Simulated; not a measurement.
**Two runs on ScAg**

System: ScAg (2 atoms in the cell).
Method of run 1: DFT PBE, scalar-relativistic, plane waves, PAW, no spin polarisation.

The structure derives from an entry of the Crystallography Open Database. Text and figures count atoms from 1; the logs count them from 0 in places.

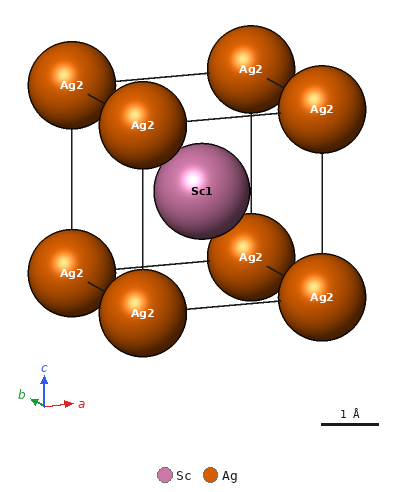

**Figure 1.** The input geometry (spheres-only view of the cell of the calculation, seen slightly off an axis; atoms are numbered from 1 in the order of the input).

### The input, run 1
```yaml
crystal:
  lattice:
    - [3.412, 0.0, 0.0]
    - [0.0, 3.412, 0.0]
    - [0.0, 0.0, 3.412]
  atoms:
    - { symbol: Sc, position: [0.5262368113, 0.497883939, 0.4982883939] }
    - { symbol: Ag, position: [0.0, 0.0, 0.0] }
basis:
  ecutwfc: 420
kpoints:
  mp_grid: { grid: [12, 12, 12] }
hamiltonian:
  xc: pbe
scf:
  occupations: { method: gaussian, width: 0.1 }
output:
  forces: true
  stress: true
  eigenvalues: true
  populations: true
```

Hardware: 1 thread of an Arm (aarch64) CPU, shared host.

### Output, shortened to warnings, some set-up lines, iterations and results (run 1)
```
Basis set: ecut = 420 eV, 751 PW (Γ), exchange–correlation on 48×48×48 points (8 copies of the dense FFT grid, shifted against one another)
Symmetry: 1 space group operations
k-points: 868 of 1728 (time reversal used)
Initial density: superposition of atomic densities (neutral atoms: chi_scale 0, normalization atom), corrected by the library's trained network
[...]
SCF iter   1: F=—  HF=-9726.933072 eV  |F-HF|=—  |Δ(HF+E_count)|=         —  Δρ=3.17e-3  dr2=6.91e-3  ethr=1.77e-3  ⟨swp⟩=4.2  Hψ=61519  notcnv=0
SCF iter   2: F=—  HF=-9726.932412 eV  |F-HF|=—  |Δ(HF+E_count)|=   6.59e-4  Δρ=2.12e-3  dr2=3.56e-3  ethr=2.30e-5  ⟨swp⟩=1.0  Hψ=23436  notcnv=0
SCF iter   3: F=—  HF=-9726.931582 eV  |F-HF|=—  |Δ(HF+E_count)|=   8.31e-4  Δρ=9.24e-4  dr2=3.22e-4  ethr=1.19e-5  ⟨swp⟩=2.2  Hψ=21102  notcnv=0
SCF iter   4: F=—  HF=-9726.931505 eV  |F-HF|=—  |Δ(HF+E_count)|=   7.68e-5  Δρ=1.11e-4  dr2=2.49e-6  ethr=1.07e-6  ⟨swp⟩=2.1  Hψ=22663  notcnv=0
SCF iter   5: F=—  HF=-9726.931498 eV  |F-HF|=—  |Δ(HF+E_count)|=   6.75e-6  Δρ=1.88e-5  dr2=6.92e-8  ethr=8.31e-9  ⟨swp⟩=2.3  Hψ=26321  notcnv=0
SCF iter   6: F=-9726.931498 eV  HF=-9726.931498 eV  |F-HF|=2.97e-9  |Δ(HF+E_count)|=   7.57e-8  Δρ=4.14e-6  dr2=4.79e-9  ethr=2.31e-10  ⟨swp⟩=2.0  Hψ=58019  notcnv=0
SCF 1 converged in 6 iterations: F = -9726.931498 eV  dr2 = 4.79e-9
SCF converged after 6 iterations
Free energy (F): -9726.931498 eV
Harris-Foulkes:  -9726.931498 eV  (|F-HF|=2.97e-9)
Internal energy: -9726.926289 eV  (E = F + TS)
E sigma→0 (E₀):  -9726.928893 eV
Entropy (-TS):   -0.005210 eV (-2.605 meV/atom)
Fermi energy:    13.705780 eV
--- Per-component energies (eV) ---
  E_band       = -442.398678
  E_kinetic    = 787.657740
  E_local      = -3373.402798  (includes V_loc(G=0)·N_el)
  E_nonlocal   = 159.265324
  E_hartree    = 1436.748675
  E_xc         = -290.462363
  E_vxc        = -365.741973  (∫ρ·V_xc dr)
  E_paw        = -4854.885350  (= ΣΔE_a)
  E_vpaw       = -523.673257  (= ΣTr[D̂ρ^β])
  E_aug_tail   = 0.000321  (compensation charges beyond the density's cutoff)
  E_ewald      = -3591.847838
  E_smearing   = -0.005210  (= −TS)
  E_closure    = 0.000000  (closes the sum)
  Σ components = -9726.931498   (vs F -9726.931498, Δ=0.00e0)
--- Forces (eV/Å), atoms counted from 1 ---
  atom   1  Sc    -0.28951908     0.02373761     0.01920118
  atom   2  Ag     0.28939831    -0.02372753    -0.01919319
  max |Σ_I F_I| component: 1.21e-4 eV/Å
--- Stress (GPa, compression-positive) ---
        1.957487      -0.027574      -0.022305
       -0.027574       2.100739       0.001832
       -0.022305       0.001832       2.101067
  P = ⅓ Tr σ = 2.0531 GPa (20.531 kbar)
--- Löwdin populations: 2 sites ---
  site symbol       q [e]
     0     Sc     10.8588
     1     Ag     18.7947
  spilling = 0.011551 (of n_electrons = 30.000000)
```

Run 2 used a changed input.

### The two runs side by side

| quantity | run 1 | run 2 |
| --- | --- | --- |
| outcome | converged | converged |
| free energy per atom (eV) | −4863.4657 | −4863.4707 |
| energy per atom, smearing taken to zero (eV) | −4863.4644 | −4863.4693 |
| gap on the mesh (eV) | 0.00 | 0.00 |
| pressure (GPa) | 2.05 | 1.92 |
| largest force (eV/Å) | 0.291 | 0.145 |
| SCF iterations | 6 | 6 |
| irreducible k-points | 868 | 196 |
| plane waves at Γ | 751 | 751 |
| wall time (shared host) | 46 s | 10 s |

Which change of the input explains these differences?

The change (lines with − go, lines with + come):
```diff
-    - { symbol: Sc, position: [0.5262368113, 0.497883939, 0.4982883939] }
+    - { symbol: Sc, position: [0.5, 0.5131887456, 0.5] }
```

With the same functional and potentials, run 2 lies 4.9 meV per atom lower. The largest force goes from 0.291 to 0.145 eV/Å. The number of SCF iterations is the same. The irreducible k-points go from 868 to 196.

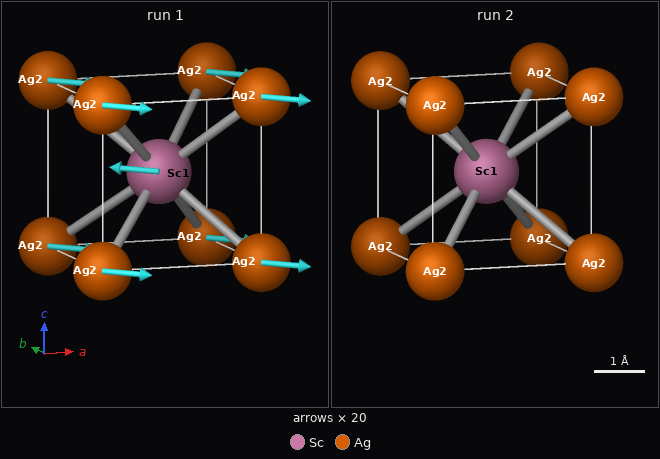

**Figure 2.** The two input geometries at one scale (ball-and-stick view of the cell of the calculation, seen slightly off an axis). The teal arrows on the first give the shifts of the atoms relative to the cell, magnified 20 times. The largest moves, 0.052 Å, are those of Sc1 and Ag2. Largest moves by element: Sc 0.052 Å, Ag 0.052 Å. The cell stays as it was. Among the contacts that change: Sc1–Ag2 3.015 → 2.929 Å.

### Output, shortened to warnings, some set-up lines, iterations and results (run 2)
```
Basis set: ecut = 420 eV, 751 PW (Γ), exchange–correlation on 48×48×48 points (8 copies of the dense FFT grid, shifted against one another)
Symmetry: 8 space group operations
k-points: 196 of 1728 (time reversal used)
Initial density: superposition of atomic densities (neutral atoms: chi_scale 0, normalization atom), corrected by the library's trained network
[...]
SCF iter   1: F=—  HF=-9726.942938 eV  |F-HF|=—  |Δ(HF+E_count)|=         —  Δρ=3.19e-3  dr2=7.05e-3  ethr=1.77e-3  ⟨swp⟩=4.2  Hψ=13891  notcnv=0
SCF iter   2: F=—  HF=-9726.942260 eV  |F-HF|=—  |Δ(HF+E_count)|=   6.77e-4  Δρ=2.14e-3  dr2=3.65e-3  ethr=2.35e-5  ⟨swp⟩=1.0  Hψ=5292  notcnv=0
SCF iter   3: F=—  HF=-9726.941411 eV  |F-HF|=—  |Δ(HF+E_count)|=   8.50e-4  Δρ=9.39e-4  dr2=3.33e-4  ethr=1.22e-5  ⟨swp⟩=2.2  Hψ=4820  notcnv=0
SCF iter   4: F=—  HF=-9726.941331 eV  |F-HF|=—  |Δ(HF+E_count)|=   8.01e-5  Δρ=1.11e-4  dr2=2.46e-6  ethr=1.11e-6  ⟨swp⟩=2.1  Hψ=5003  notcnv=0
SCF iter   5: F=—  HF=-9726.941313 eV  |F-HF|=—  |Δ(HF+E_count)|=   1.80e-5  Δρ=1.81e-5  dr2=6.26e-8  ethr=8.21e-9  ⟨swp⟩=2.2  Hψ=5959  notcnv=0
SCF iter   6: F=-9726.941313 eV  HF=-9726.941313 eV  |F-HF|=7.35e-10  |Δ(HF+E_count)|=   7.83e-8  Δρ=2.74e-6  dr2=1.78e-9  ethr=2.09e-10  ⟨swp⟩=2.1  Hψ=13037  notcnv=0
SCF 1 converged in 6 iterations: F = -9726.941313 eV  dr2 = 1.78e-9
SCF converged after 6 iterations
Free energy (F): -9726.941313 eV
Harris-Foulkes:  -9726.941313 eV  (|F-HF|=7.35e-10)
Internal energy: -9726.936068 eV  (E = F + TS)
E sigma→0 (E₀):  -9726.938690 eV
Entropy (-TS):   -0.005245 eV (-2.622 meV/atom)
Fermi energy:    13.704430 eV
--- Per-component energies (eV) ---
  E_band       = -442.308410
  E_kinetic    = 787.606053
  E_local      = -3371.539671  (includes V_loc(G=0)·N_el)
  E_nonlocal   = 159.257854
  E_hartree    = 1435.876370
  E_xc         = -290.448148
  E_vxc        = -365.722456  (∫ρ·V_xc dr)
  E_paw        = -4854.879353  (= ΣΔE_a)
  E_vpaw       = -523.662401  (= ΣTr[D̂ρ^β])
  E_aug_tail   = 0.000326  (compensation charges beyond the density's cutoff)
  E_ewald      = -3592.809499
  E_smearing   = -0.005245  (= −TS)
  E_closure    = 0.000000  (closes the sum)
  Σ components = -9726.941313   (vs F -9726.941313, Δ=0.00e0)
--- Forces (eV/Å), atoms counted from 1 ---
  atom   1  Sc     0.00000000    -0.14524807     0.00000000
  atom   2  Ag    -0.00000000     0.14517791     0.00000000
  max |Σ_I F_I| component: 7.02e-5 eV/Å
--- Stress (GPa, compression-positive) ---
        1.931786      -0.000000       0.000000
       -0.000000       1.895297       0.000000
        0.000000       0.000000       1.931786
  P = ⅓ Tr σ = 1.9196 GPa (19.196 kbar)
--- Löwdin populations: 2 sites ---
  site symbol       q [e]
     0     Sc     10.8575
     1     Ag     18.7953
  spilling = 0.011574 (of n_electrons = 30.000000)
```
